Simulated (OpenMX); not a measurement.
## A series of single points on Nb

System: Nb (1 atom in the cell).
Method: Kohn-Sham DFT of a periodic cell, PBE, OpenMX 2013 PBE set, no spin polarisation (OpenMX 3.8.5).

The 7 runs differ only in the geometry, by an even scaling of the cell at fixed fractional positions. The structure derives from an entry of the Crystallography Open Database.

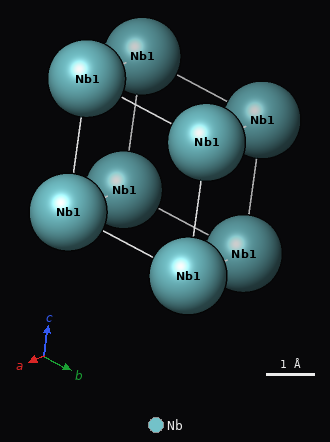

Figure 1. The structure of run 4 (spheres-only view of the cell of the calculation, seen slightly off an axis; atoms are numbered from 1 in the order of the input). An atom can appear more than once, as a periodic image.

## Input of run 4
```
System.CurrrentDirectory             ./
System.Name                          Nb
DATA.PATH                            ./DFT_DATA13
level.of.stdout                      1
level.of.fileout                     0
Species.Number                       1
<Definition.of.Atomic.Species
  Nb  Nb7.0-s3p2d2f1         Nb_PBE13
Definition.of.Atomic.Species>

Atoms.Number                         1
Atoms.SpeciesAndCoordinates.Unit     FRAC
<Atoms.SpeciesAndCoordinates
    1  Nb    0.0000000000    0.0000000000    0.0000000000   6.500  6.500
Atoms.SpeciesAndCoordinates>

Atoms.UnitVectors.Unit               Ang
<Atoms.UnitVectors
    -1.6639500000    1.6639500000    1.6639500000
     1.6639500000   -1.6639500000    1.6639500000
     1.6639500000    1.6639500000   -1.6639500000
Atoms.UnitVectors>

scf.XcType                           GGA-PBE
scf.SpinPolarization                 off
scf.ElectronicTemperature            580.226
scf.energycutoff                     400.0
scf.maxIter                          100
scf.EigenvalueSolver                 band
scf.Kgrid                            11 11 11
scf.Mixing.Type                      rmm-diisk
scf.Init.Mixing.Weight               0.05
scf.Min.Mixing.Weight                0.001
scf.Max.Mixing.Weight                0.3
scf.Mixing.History                   25
scf.Mixing.StartPulay                8
scf.criterion                        1.0e-8
scf.stress.tensor                    on
MD.Type                              nomd
Band.dispersion                      on
Band.Nkpath                          6
<Band.kpath
   26   0.000000  0.000000  0.000000    0.500000 -0.500000  0.500000  G H
   18   0.500000 -0.500000  0.500000    0.000000  0.000000  0.500000  H N
   18   0.000000  0.000000  0.500000    0.000000  0.000000  0.000000  N G
   22   0.000000  0.000000  0.000000    0.250000  0.250000  0.250000  G P
   22   0.250000  0.250000  0.250000    0.500000 -0.500000  0.500000  P H
   13   0.250000  0.250000  0.250000    0.000000  0.000000  0.500000  P N
Band.kpath>
```

Command:
```bash
openmx Nb.dat -nt 1 > Nb.std
```

Lattice vectors (Å) and fractional positions of run 4:
```
  -1.663950    1.663950    1.663950
   1.663950   -1.663950    1.663950
   1.663950    1.663950   -1.663950
Nb  0.000000  0.000000  0.000000
```

Run 6 has the same physical settings and fractional positions; its lattice vectors (Å) are:
```
  -1.685847    1.685847    1.685847
   1.685847   -1.685847    1.685847
   1.685847    1.685847   -1.685847
```

## Results, with one run withheld

```csv
run,volume per atom (Å³),"free energy per atom, from the lowest run given (meV)"
1,17.322,26.16
2,17.691,8.37
3,18.060,0.00
4,18.428,0.46
5,18.797,9.13
6,19.165,?
7,19.534,47.21
```

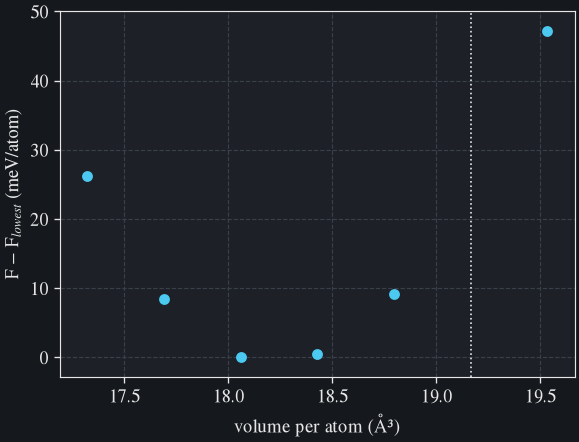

Figure 2. Free energy per atom of the runs given; the dotted line marks run 6.

Estimate the energy of run 6 from the others.

A cubic polynomial in V^(−2/3) (the Birch–Murnaghan form), fitted to the 6 runs given, misses them by at most 0.09 meV per atom. With x = V^(−2/3) − 0.14410 Å⁻², it reads F = −0.6545 − 714.71 x + 1.1096e+06 x² − 1.5334e+06 x³ (meV per atom). At run 6 it gives 24.80 meV per atom, and the run itself gives 24.77. The fit has its minimum at 18.220 Å³ per atom, where V d²F/dV² gives 181 GPa: the bulk modulus at this level, since symmetry fixes the shape and the positions.

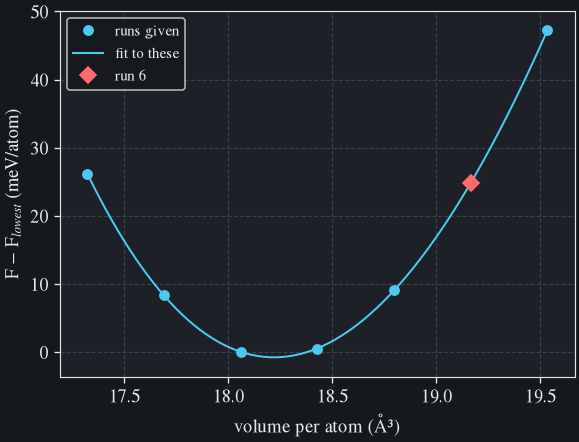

Figure 3. The fit and the withheld run.

## Some lines of the output (run 6)
```
[...]
  Cell_Volume =    129.333387895609 (Bohr^3)
        Total energy (Hartree) at MD = 1
   kloop=0
   kloop=1
   kloop=665
```

Notes: With a small basis of atomic orbitals these values can differ much from converged plane-wave results.

Wall times: PBE band structure, 58 s; PBE single point (6 runs), 53 to 68 s each. They ran on one thread of Arm Neoverse V2. Each time covers all that its run computed. The hosts were shared with other jobs, which can slow a run.
